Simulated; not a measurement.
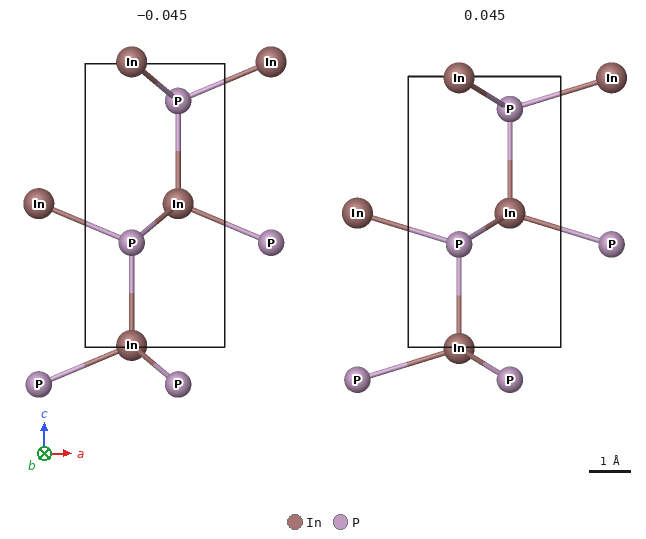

Crystalline InP (set up in P6_3mc), under biaxial strain in the a–b plane (c and atoms relaxed), with energies (extrapolated to zero smearing) counted from the relaxed crystal, which is the row at zero. The picture shows the first and the last member. Style: ball-and-stick. Shown: the cell of the calculation, along the b axis.

Computed with an electronic-structure code: DFT PBE, scalar-relativistic, plane waves, PAW. (plane-wave cutoff 420 eV; k-point mesh 12 × 12 × 6; occupations gaussian; smearing width 0.02 eV; no spin polarisation; force threshold 0.008 eV/Å)

| strain | energy (meV/atom) | a (Å) | c (Å) | band gap (eV) |
| --- | --- | --- | --- | --- |
| −0.045 | 47.31 | 4.017 | 7.078 | 0.45 |
| −0.03 | 20.58 | 4.080 | 7.017 | 0.53 |
| −0.015 | 5.05 | 4.143 | 6.959 | 0.54 |
| 0.0 | 0.00 | 4.206 | 6.905 | 0.50 |
| 0.015 | ? | ? | ? | ? |
| 0.03 | 18.00 | 4.332 | 6.803 | 0.23 |
| 0.045 | 39.26 | 4.396 | 6.758 | 0.09 |

> Estimate the missing row from the others, and compare with the calculation.

A parabola through three neighbouring rows (−0.015, 0.0, 0.03) gives, with Lagrange weights, (−0.3333)(5.05) + (1.0000)(0.00) + (0.3333)(18.00) = 4.32 meV/atom. The calculation gives 4.61 meV/atom (a = 4.269 Å, c = 6.852 Å). The estimate is 0.29 meV/atom too low. For the gap a parabola through the rows −0.015, 0.0, 0.03 gives 0.40 eV, and the calculation 0.41 eV (semilocal gaps, lower than measured ones as a rule). From the first member to the last: In–P 2.516 → 2.655 Å, In–P 2.564 → 2.599 Å.

The whole series:

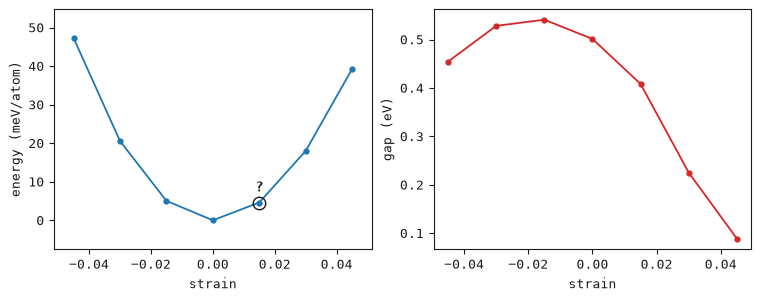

Wall time of the runs with 4 atoms in the input, where recorded: PBE single point, 14 s on one thread of Intel Xeon Platinum 8488C (Sapphire Rapids); PBE cell relaxation (6 runs), 69 to 95 s each on one thread of Intel Xeon Platinum 8259CL (Skylake/Cascade Lake). Launch command: `dft run input.yaml --threads 1 --pin off --max-ram 2560MiB --backend cpu --events-out ev --progress --plain --runs-dir out`. This isn't a like-for-like benchmark. The hosts were shared with other jobs. The program was a development build.
